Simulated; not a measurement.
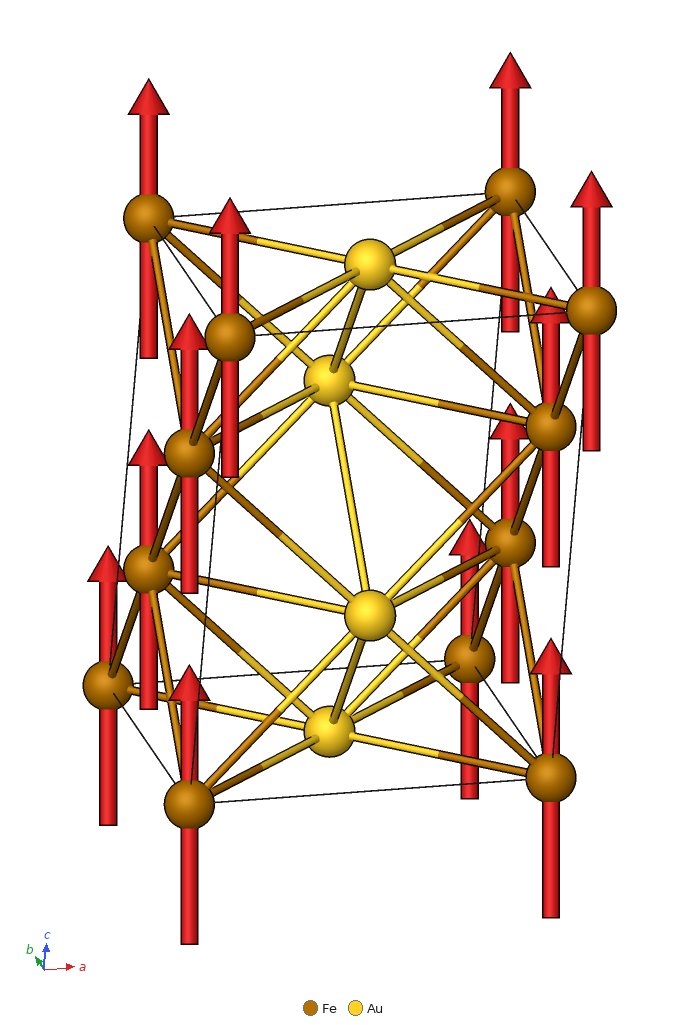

An orthographic ball-and-stick view of the structure, slightly off an axis. The simulation cell is drawn as a box. Arrows are the site magnetic moments above 0.25 μB; longer means larger, and red and blue are up and down (without spin-orbit coupling the axis itself is arbitrary).

This is the state reached for FeAu. Calculation details: DFT PBEsol, scalar-relativistic, plane waves, PAW; cutoff 420 eV, k-grid 10×10×10, Gaussian smearing of 0.1 eV, collinear spins.

Question: Which kind of magnetic order is this?

Answer: Ferromagnetic (within this cell). Site moments: 3 Fe +2.9 μB. The net spin moment of the whole cell is 8.7 μB.

The structure comes from a structure listed in the Materials Project, with elements exchanged, so it need not be a known form of the compound. The picture shows the end point of a geometry optimisation with the program, DFT PBEsol, scalar-relativistic, plane waves, PAW.

The PBEsol cell relaxation behind this (6 atoms in its input) took 2.6 min (wall time) on one thread of Intel Xeon 6975P-C (Granite Rapids), with a peak memory of 1.6 GiB. The host was shared, and the program was a development build.
